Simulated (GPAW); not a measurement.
System: CdI₂ (space group P-3m1).

Calculation (GPAW 26.7.0): PAW DFT in plane waves, on a grid or in atomic orbitals, no spin polarisation; energies at scaled volumes of the given cell, shape and fractions fixed, counted from the fit's minimum, third-order Birch-Murnaghan fit. All runs: no spin polarisation.

occupations Fermi–Dirac; smearing width 0.05 eV; wave cutoff 600 eV.

Settings that differ: LDA: k mesh 6×6×3, potentials GPAW-PAW-data-sets-(gpaw-data-1.2.1); PBEsol: k mesh 6×6×3, potentials PAW-data-sets-made-by gpaw-setup-for-the-functional; PBE: k mesh 7×7×4, potentials GPAW-PAW-data-sets-(gpaw-data-1.2.1).

Predict the energy against volume, with one curve for each functional. The cases: LDA; PBEsol; PBE.

The fitted equilibrium volumes, smallest first, are LDA 33.895, PBEsol 35.255, PBE 37.686 Å³/atom. The fitted bulk moduli, smallest first, are PBE 29.0, PBEsol 35.4, LDA 40.5 GPa.

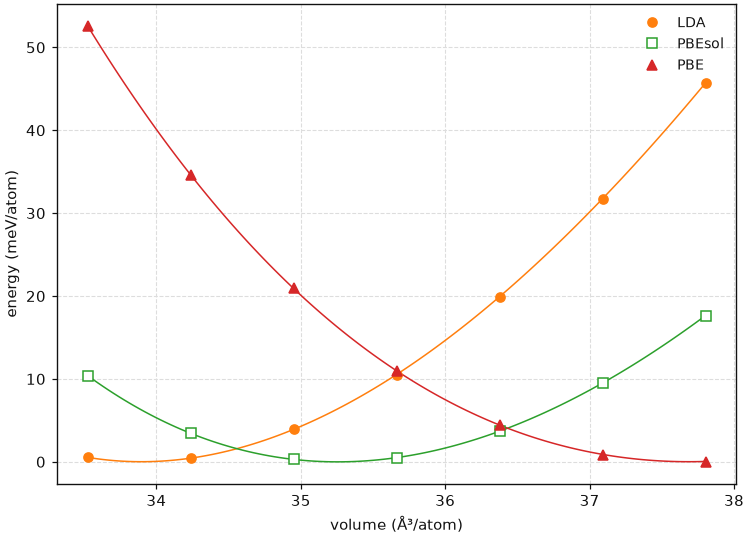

Limits of the calculation: the fit and the printed pressures may not fully agree, or the minimum may lie near the end of the range (PBE); the atomic fractions, and in a volume scan the shape, are frozen while scaling, which makes layered, chain and framework solids too stiff.

Wall time of the runs with 3 atoms in the input: PBEsol equation of state, 78 s on one thread of AMD EPYC 9R45 (Zen 5); LDA equation of state, 2.3 min on one thread of Arm Neoverse V2; PBE equation of state, 3.7 min on one thread of Arm Neoverse V2. Each time covers all that its run computed. The hosts were shared with other jobs, which can slow a run.
